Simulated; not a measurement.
ZrO₂

```
Zr O
1.0
     3.62082    0.00000    0.00000
     0.00000    3.62082    0.00000
     0.00000    0.00000    5.28315
Zr O
2 4
Cartesian
  0.0000 0.0000 0.0000
  1.8104 1.8104 2.6416
  0.0200 1.8104 1.0186
  0.0000 1.8104 3.6602
  1.8104 0.0000 1.6229
  1.8104 0.0000 4.2645
```

Space group Pm; started from the ZrO2 prototype; changed on purpose from its base cell (atom 3 (O) moved 0.02 A along x).

All numbers below come from DFT PBE, spin-orbit coupling, plane waves, PAW.

Core electrons are frozen (PAW), and the valence fields are smoothed inside the atomic spheres.

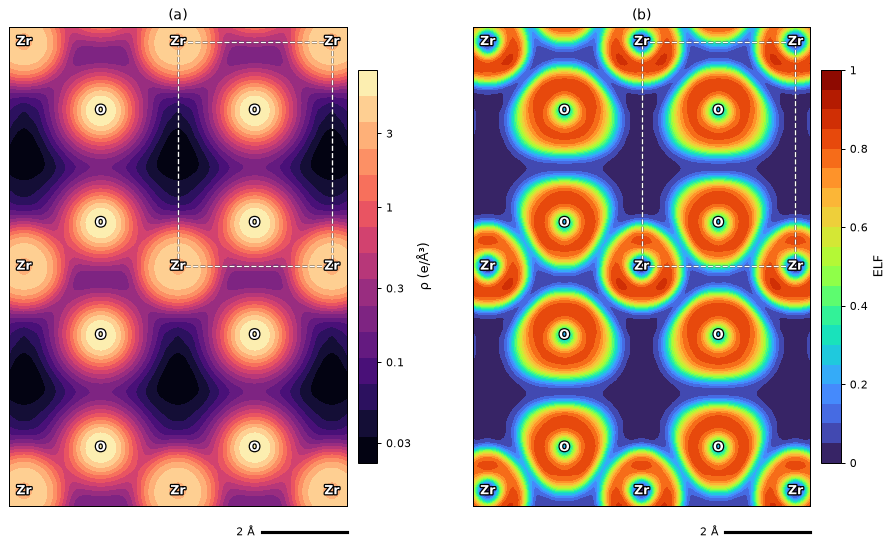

Figure 1. (a) valence charge density (pseudo); (b) electron localisation function on the (100) plane of the conventional cell.

### Interpret the plot.

The section cuts through Zr and O sites.
Zr–O (2.08 Å): ρ at the midpoint is about 0.72 e/Å³; the ELF peaks at about 0.85 in the valence shell of O, 0.6 Å from its nucleus, and drops to about 0.25 between the two atoms (no shared electron pair shows on this line).
Between the atoms the lowest density in this plane is 0.02 e/Å³.
The features right at Zr lie inside the PAW spheres, where the map follows smoothed inner orbitals and isn't to be read closely.

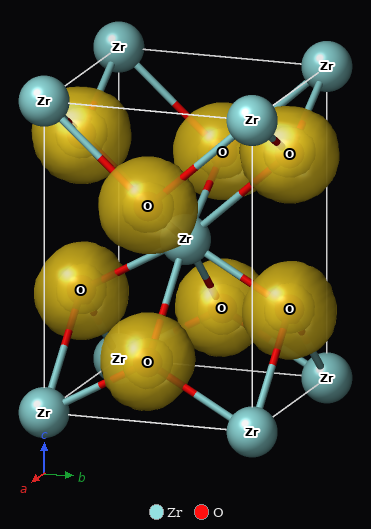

Figure 2. Isosurface of the electron localisation function at 0.75 (yellow), seen slightly off an axis. Core shells and regions of very low density are left out. Sticks mark near contacts.

### Describe the localisation domains.

The ELF exceeds this value in four regions wrapped around O (the valence shell of each), counted in one cell of 6 atoms. Regions shared between cells count once.

### Metal or insulator at this level of theory?

It is gapped, with a Kohn–Sham gap of 4.1 eV on the k-point mesh (the band edges may lie off the mesh, which would make the gap smaller).

Cost: the PBE single point with spin-orbit coupling behind this (6 atoms in its input) took 26 s on 4 threads of Arm Neoverse V2, with a peak memory of 0.88 GiB. Launch command: `dft run input.yaml --threads 4 --pin off --max-ram 7168MiB --backend cpu --events-out ev --progress --plain --runs-dir out`. The host was shared, and the program was a development build.
